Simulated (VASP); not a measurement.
**Electronic-structure run, with input and output: TiO$_{2}$ (part 1 of 2)**

- system: TiO$_{2}$ (I4₁/amd, 6 atoms in the cell)
- method: Kohn-Sham DFT of a periodic cell, revPBE, VASP PAW PBE potentials, recommended, no spin polarisation (VASP 6.6.1)

The structure derives from an entry of the Crystallography Open Database.

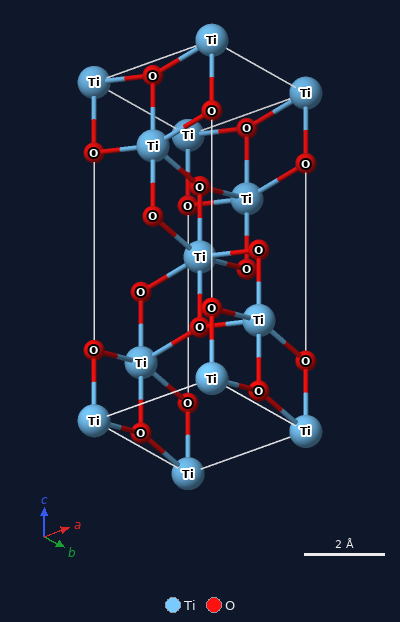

**Figure 1.** The structure (ball-and-stick view of the cell 2 times as large as that of the calculation, set on its symmetry axes, seen at an oblique angle). Near neighbours in the crystal (not all of them lie inside the picture): Ti has 6 O at 1.93 to 1.98 Å; O has 3 Ti at 1.93 to 1.98 Å.

Results in brief

```tsv
quantity	value
outcome	converged
space group (tolerance 0.01 Å)	I4₁/amd (141)
electrons treated	48
free energy	−51.7010 eV
Fermi energy of the self-consistent step	4.565 eV
gap on the k-point mesh	2.15 eV
gap on the band path	2.13 eV
pressure	9.19 GPa
largest force (length of the vector)	0.172 eV/Å
hardware	1 thread of Intel Xeon @ 2.90GHz (Ice Lake), 64 GiB of memory available, shared host
```

The cell is under a pressure of 9.2 GPa at this level, so it is not at its volume of zero pressure.

INCAR
```
SYSTEM = TiO2
PREC     = Accurate       ! precision mode
ENCUT    = 520            ! plane-wave cutoff, eV
EDIFF    = 1E-7           ! SCF threshold, eV
ISMEAR   = -1             ! smearing method
SIGMA    = 0.05           ! smearing width, eV
LREAL    = .FALSE.        ! projectors in reciprocal space
LASPH    = .TRUE.         ! aspherical terms in the spheres
NELM     = 60             ! most SCF steps
ALGO     = Normal         ! electronic algorithm
ISIF     = 2              ! what is computed and relaxed
LWAVE    = .FALSE.        ! write WAVECAR
LCHARG   = .FALSE.        ! write CHGCAR
LMAXMIX  = 4              ! l up to which the mixer works
GGA      = RE             ! functional
```

KPOINTS
```
Automatic mesh
0
G
  10 10 10
  0 0 0
```

KPOINTS_OPT
```
path GXYSGZS1NPY1Z,XP
10
line-mode
reciprocal
 0.0000000000  0.0000000000  0.0000000000  G
-0.5000000000  0.5000000000  0.0000000000  X

-0.5000000000  0.5000000000  0.0000000000  X
-0.5000000000  0.5000000000 -0.0790928267  Y

-0.5000000000  0.5000000000 -0.0790928267  Y
-0.2895464134  0.2895464134 -0.2895464134  S

-0.2895464134  0.2895464134 -0.2895464134  S
 0.0000000000  0.0000000000  0.0000000000  G

 0.0000000000  0.0000000000  0.0000000000  G
 0.5000000000  0.5000000000 -0.5000000000  Z

 0.5000000000  0.5000000000 -0.5000000000  Z
 0.2895464134  0.7104535866 -0.7104535866  S1

 0.2895464134  0.7104535866 -0.7104535866  S1
 0.0000000000  0.5000000000 -0.5000000000  N

 0.0000000000  0.5000000000 -0.5000000000  N
-0.2500000000  0.7500000000 -0.2500000000  P

-0.2500000000  0.7500000000 -0.2500000000  P
 0.0790928267  0.9209071733 -0.5000000000  Y1

 0.0790928267  0.9209071733 -0.5000000000  Y1
 0.5000000000  0.5000000000 -0.5000000000  Z

-0.5000000000  0.5000000000  0.0000000000  X
-0.2500000000  0.7500000000 -0.2500000000  P
```

POSCAR
```
TiO2
1.0
   -1.8921000000      1.8921000000      4.7573000000
    1.8921000000     -1.8921000000      4.7573000000
    1.8921000000      1.8921000000     -4.7573000000
Ti O
2 4
Direct
    0.7500000000      0.2500000000      0.5000000000
    0.0000000000      0.0000000000      0.0000000000
    0.7919000000      0.7919000000      0.0000000000
    0.5419000000      0.0419000000      0.5000000000
    0.9581000000      0.4581000000      0.5000000000
    0.2081000000      0.2081000000      0.0000000000
```

Command:
```bash
cat potpaw_PBE.64/Ti_sv/POTCAR potpaw_PBE.64/O/POTCAR > POTCAR
mpirun -np 1 vasp_std > vasp.out
```

OSZICAR
```
N       E                     dE             d eps       ncg     rms          rms(c)
DAV:   1     0.693874076547E+03    0.69387E+03   -0.25223E+04  5712   0.200E+03
DAV:   2     0.480029371513E+02   -0.64587E+03   -0.62570E+03  6376   0.579E+02
DAV:   3    -0.633910525900E+02   -0.11139E+03   -0.10875E+03  8744   0.216E+02
DAV:   4    -0.685872963773E+02   -0.51962E+01   -0.51916E+01  7936   0.492E+01
DAV:   5    -0.688070864642E+02   -0.21979E+00   -0.21974E+00  7976   0.813E+00    0.330E+01
DAV:   6    -0.520118906798E+02    0.16795E+02   -0.11791E+02  7340   0.105E+02    0.118E+01
DAV:   7    -0.517141788273E+02    0.29771E+00   -0.16162E+01  7480   0.320E+01    0.803E+00
DAV:   8    -0.518335241860E+02   -0.11935E+00   -0.37080E+00  7264   0.183E+01    0.376E+00
DAV:   9    -0.516893045006E+02    0.14422E+00   -0.13532E+00  7672   0.104E+01    0.998E-01
DAV:  10    -0.517027690748E+02   -0.13465E-01   -0.10322E-01  6772   0.250E+00    0.358E-01
DAV:  11    -0.517007224789E+02    0.20466E-02   -0.15910E-02  6992   0.859E-01    0.661E-02
DAV:  12    -0.517010437629E+02   -0.32128E-03   -0.15990E-03  7132   0.374E-01    0.101E-01
DAV:  13    -0.517009668234E+02    0.76939E-04   -0.42981E-04  7828   0.186E-01    0.189E-02
DAV:  14    -0.517009782488E+02   -0.11425E-04   -0.98760E-05  8076   0.845E-02    0.217E-02
DAV:  15    -0.517009749661E+02    0.32827E-05   -0.29997E-05  8052   0.548E-02    0.340E-03
DAV:  16    -0.517009751639E+02   -0.19783E-06   -0.73125E-07  6492   0.831E-03    0.218E-03
DAV:  17    -0.517009751822E+02   -0.18281E-07   -0.15574E-07  4120   0.378E-03
   1 F= -.51700975E+02 E0= -.51700975E+02  d E =-.509646E-10
       N       E                     dE             ncg
DAV:   1     0.374083380345E+04   -0.12526E+06     5712
DAV:   2    -0.548454348084E+05   -0.58586E+05     5960
DAV:   3    -0.647440672517E+05   -0.98986E+04     9236
DAV:   4    -0.653632439261E+05   -0.61918E+03     8144
DAV:   5    -0.653926979700E+05   -0.29454E+02     8200
DAV:   6    -0.653932263457E+05   -0.52838E+00     7280
DAV:   7    -0.653932507048E+05   -0.24359E-01     8176
DAV:   8    -0.653932510325E+05   -0.32772E-03     7400
DAV:   9    -0.653932510471E+05   -0.14579E-04     7164
DAV:  10    -0.653932510473E+05   -0.27502E-06     4148
DAV:  11    -0.653932510474E+05   -0.43074E-07     4072
       N       E                     dE             ncg
DAV:   1     0.124376144614E+06   -0.14057E+05      448
DAV:   2     0.119792151467E+06   -0.45840E+04      476
DAV:   3     0.119017318644E+06   -0.77483E+03      732
DAV:   4     0.118970878013E+06   -0.46441E+02      664
DAV:   5     0.118969324102E+06   -0.15539E+01      628
DAV:   6     0.118969295837E+06   -0.28265E-01      588
DAV:   7     0.118969295036E+06   -0.80138E-03      616
DAV:   8     0.118969295024E+06   -0.11328E-04      592
DAV:   9     0.118969295024E+06   -0.26911E-06      484
DAV:  10     0.118969295024E+06   -0.85420E-08      312
```

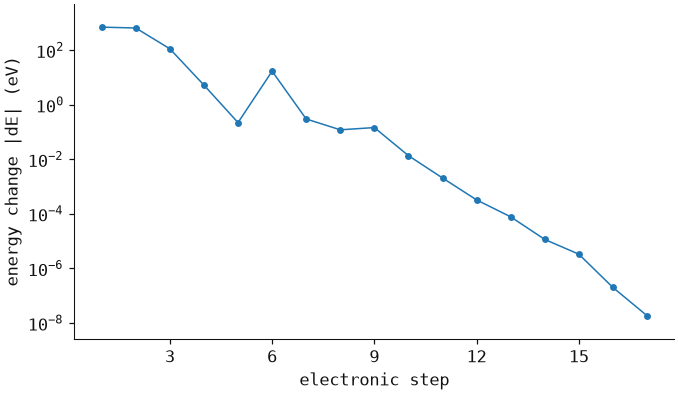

**Figure 2.** Convergence of the self-consistent field: energy change |dE| against the electronic step. It takes 17 electronic steps. The density is held fixed in the first few steps, and dE rises again when its update begins.

Parts of OUTCAR
```
SYSTEM = TiO2
   PREC = Accurate
   ENCUT = 520
   EDIFF = 1E-7
   ISMEAR = -1
   LREAL = .FALSE.
   LASPH = .TRUE.
   NELM = 60
   ISIF = 2
   GGA = RE

 ion  position               nearest neighbor table
   1  0.750  0.250  0.500-   3 1.93   6 1.93   3 1.93   6 1.93   5 1.98   4 1.98
   2  0.000  0.000  0.000-   4 1.93   5 1.93   4 1.93   5 1.93   3 1.98   6 1.98
   3  0.792  0.792  0.000-   1 1.93   1 1.93   2 1.98
   4  0.542  0.042  0.500-   2 1.93   2 1.93   1 1.98
   5  0.958  0.458  0.500-   2 1.93   2 1.93   1 1.98
   6  0.208  0.208  0.000-   1 1.93   1 1.93   2 1.98

  LATTYP: Found a body centered tetragonal cell.
 ALAT       =     3.7842000000
 C/A-ratio  =     2.5142962846

  Lattice vectors:

 A1 = (  -1.8921000000,   1.8921000000,   4.7573000000)
 A2 = (   1.8921000000,  -1.8921000000,   4.7573000000)
 A3 = (   1.8921000000,   1.8921000000,  -4.7573000000)

Analysis of symmetry for initial positions (statically):
=====================================================================
 Subroutine PRICEL returns:
 Original cell was already a primitive cell.

 Routine SETGRP: Setting up the symmetry group for a
 body centered tetragonal supercell.

 Subroutine GETGRP returns: Found 16 space group operations
 (whereof  8 operations were pure point group operations)
 out of a pool of 16 trial point group operations.

The static configuration has the point symmetry D_2d.
 The point group associated with its full space group is D_4h.

Analysis of symmetry for dynamics (positions and initial velocities):
=====================================================================
 Subroutine PRICEL returns:
 Original cell was already a primitive cell.

 Routine SETGRP: Setting up the symmetry group for a
 body centered tetragonal supercell.

 Subroutine GETGRP returns: Found 16 space group operations
 (whereof  8 operations were pure point group operations)
 out of a pool of 16 trial point group operations.

The dynamic configuration has the point symmetry D_2d.
 The point group associated with its full space group is D_4h.

 Subroutine INISYM returns: Found 16 space group operations
 (whereof  8 operations are pure point group operations),
 and found     1 'primitive' translations

----------------------------------------------------------------------------------------

                                     Primitive cell

  volume of cell :      68.1253

  direct lattice vectors                    reciprocal lattice vectors
    -1.892100000  1.892100000  4.757300000     0.000000000  0.264256646  0.105101633
     1.892100000 -1.892100000  4.757300000     0.264256646  0.000000000  0.105101633
     1.892100000  1.892100000 -4.757300000     0.264256646  0.264256646  0.000000000

  length of vectors
     5.458203744  5.458203744  5.458203744     0.284390450  0.284390450  0.373715333

  position of ions in fractional coordinates (direct lattice)
     0.750000000  0.250000000  0.500000000
     0.000000000  0.000000000  0.000000000
     0.791900000  0.791900000  0.000000000
     0.541900000  0.041900000  0.500000000
     0.958100000  0.458100000  0.500000000
     0.208100000  0.208100000  0.000000000

  ion indices of the primitive-cell ions
   primitive index   ion index
                 1           1
                 2           2
                 3           3
                 4           4
                 5           5
                 6           6

----------------------------------------------------------------------------------------

 KPOINTS: Automatic mesh

Automatic generation of k-mesh.
 Grid dimensions read from file:
 generate k-points for:   10   10   10

 Generating k-lattice:

  Cartesian coordinates                     Fractional coordinates (reciprocal lattice)
     0.000000000  0.026425665  0.010510163     0.100000000  0.000000000  0.000000000
     0.026425665  0.000000000  0.010510163     0.000000000  0.100000000  0.000000000
     0.026425665  0.026425665  0.000000000     0.000000000  0.000000000  0.100000000

  Length of vectors
     0.028439045  0.028439045  0.037371533

  Shift w.r.t. Gamma in fractional coordinates (k-lattice)
     0.000000000  0.000000000  0.000000000

 Subroutine IBZKPT returns following result:
 ===========================================

 Found    102 irreducible k-points:

 Following reciprocal coordinates:
            Coordinates               Weight
  0.000000  0.000000  0.000000      1.000000
  0.100000 -0.000000  0.000000      8.000000
  0.200000 -0.000000  0.000000      8.000000
  0.300000 -0.000000  0.000000      8.000000
  0.400000  0.000000  0.000000      8.000000
  0.500000  0.000000  0.000000      4.000000
  0.100000  0.100000  0.000000      8.000000
  0.200000  0.100000  0.000000     16.000000
  0.300000  0.100000  0.000000     16.000000
  0.400000  0.100000  0.000000     16.000000
  0.500000  0.100000 -0.000000     16.000000
 -0.400000  0.100000  0.000000     16.000000
 -0.300000  0.100000 -0.000000     16.000000
 -0.200000  0.100000 -0.000000     16.000000
 -0.100000  0.100000  0.000000      4.000000
  0.200000  0.200000  0.000000      8.000000
  0.300000  0.200000  0.000000     16.000000
  0.400000  0.200000  0.000000     16.000000
  0.500000  0.200000  0.000000     16.000000
 -0.400000  0.200000 -0.000000     16.000000
 -0.300000  0.200000 -0.000000     16.000000
 -0.200000  0.200000  0.000000      4.000000
  0.300000  0.300000  0.000000      8.000000
  0.400000  0.300000  0.000000     16.000000
 [... further k-points ...]
```
